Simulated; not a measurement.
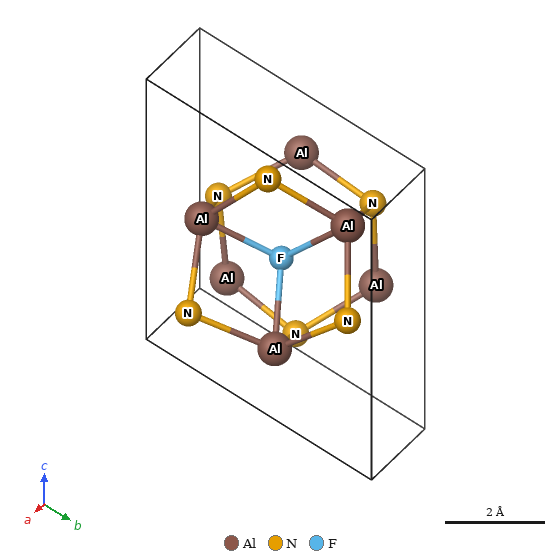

We look at a ball-and-stick model of the crystal slightly off an axis. The supercell is drawn as a box. The host is AlN, in a cell of 12 sites, and the cell is neutral.

Question: Spot the defect.

Answer: An interstitial fluorine atom. It is bonded to three Al in a trigonal pyramidal arrangement at about 1.9 Å.

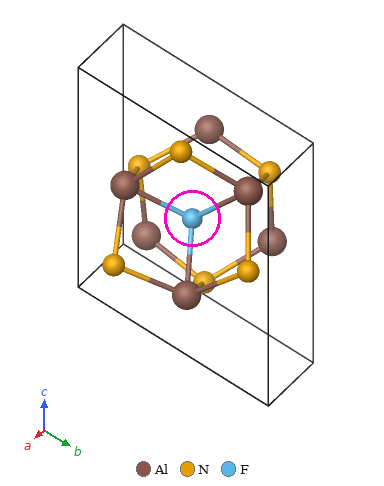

The same cell with a ring at the defect's site.

The atoms were relaxed in the host's cell with DFT PBE, scalar-relativistic, plane waves, PAW.

Time and hardware: the PBE relaxation behind this took 9.5 s of wall time on 4 threads of Intel Xeon Platinum 8488C (Sapphire Rapids). Shared machine; development build.
